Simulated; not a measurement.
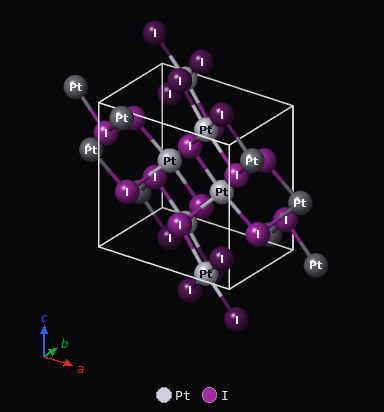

The figure gives a ball-and-stick picture of the atoms, viewed slightly off an axis. The conventional unit cell is drawn as a box. Atoms of adjacent cells appear where they bond to atoms in the box, in fainter colours.

The box has a = 6.66 Å, b = 8.66 Å, c = 6.91 Å, α = 90.00°, β = 103.16°, γ = 90.00°.

The composition is PtI$_{2}$.

Question: Which of the 230 space groups is it?

Answer: P2_1/c (No. 14), with Pt on 4e, I on 4e and I on 4e.

Question: What coordination do the elements have?

Answer: Coordination numbers from the bonds drawn: Pt 4 and I 2.

The cell started as a structure listed in the Materials Project. It is drawn as it came out of a relaxation with DFT, r2SCAN+rVV10, plane waves, PAW.

Cost: the r2SCAN+rVV10 relaxation behind this (12 atoms in its input) needed 5.1 min of wall time on 4 threads of Arm Neoverse V2, with a peak memory of 3.2 GiB. The host was shared with other jobs. The program was a development build.
